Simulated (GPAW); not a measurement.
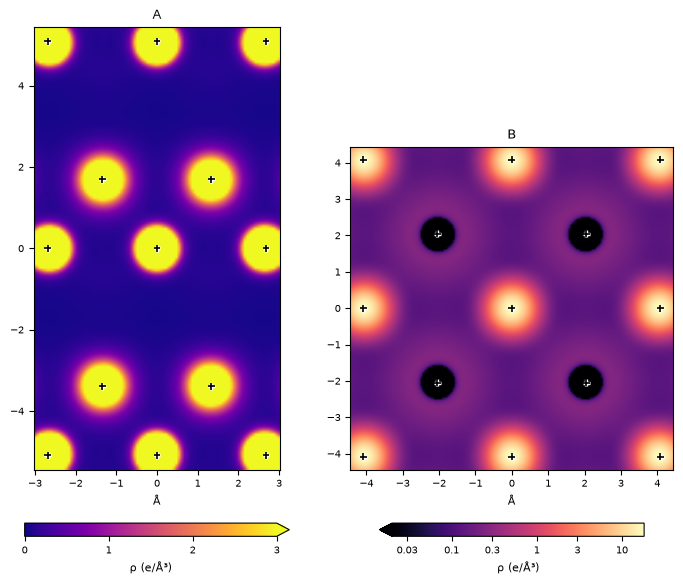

The valence charge density (pseudo) of 2 systems, each on a plane through atoms (crosses mark nuclei in the plane).

Method: GPAW, Kohn-Sham DFT of a periodic cell, PBE, GPAW PAW data sets (gpaw-data 1.2.1).

System 1: MgO, the (110) plane of the conventional cell. Space group P-6m2; a cell that goes back to a database of computed crystals (as listed there, or changed since), not necessarily the ambient phase.

```
Mg O
1.0
     2.93802    0.00000    0.00000
    -1.46901    2.54440    0.00000
     0.00000    0.00000    2.67968
Mg O
1 1
Direct
  0.00000 0.00000 0.00000
  0.33333 0.66667 0.50000
```

System 2: ScAl₃, the (100) plane of the conventional cell. Space group Pm-3m; a cell that goes back to a database of computed crystals (as listed there, or changed since), not necessarily the ambient phase.

```
CELL_PARAMETERS angstrom
4.08781 0.00000 0.00000
0.00000 4.08781 0.00000
0.00000 0.00000 4.08781
ATOMIC_POSITIONS crystal
Sc 0.00000 0.00000 0.00000
Al 0.50000 0.50000 0.00000
Al 0.00000 0.50000 0.50000
Al 0.50000 0.00000 0.50000
```

**Match each panel to its system.**

Panel A is system 1, MgO: the plane holds Mg and O. Mg–O (2.16 Å): ρ is about 0.31 e/Å³ halfway. Panel B is system 2, ScAl₃: the plane holds Sc and Al. Sc–Al (2.89 Å): ρ is about 0.17 e/Å³ halfway.

Run times: of two timed runs behind this (PBE single point; inputs of 2 to 4 atoms), the shorter took 15 s of wall time and the longer 17 s, on one thread of AMD EPYC 7B13 (Zen 3) or Arm Neoverse V2. The hosts were shared with other jobs.
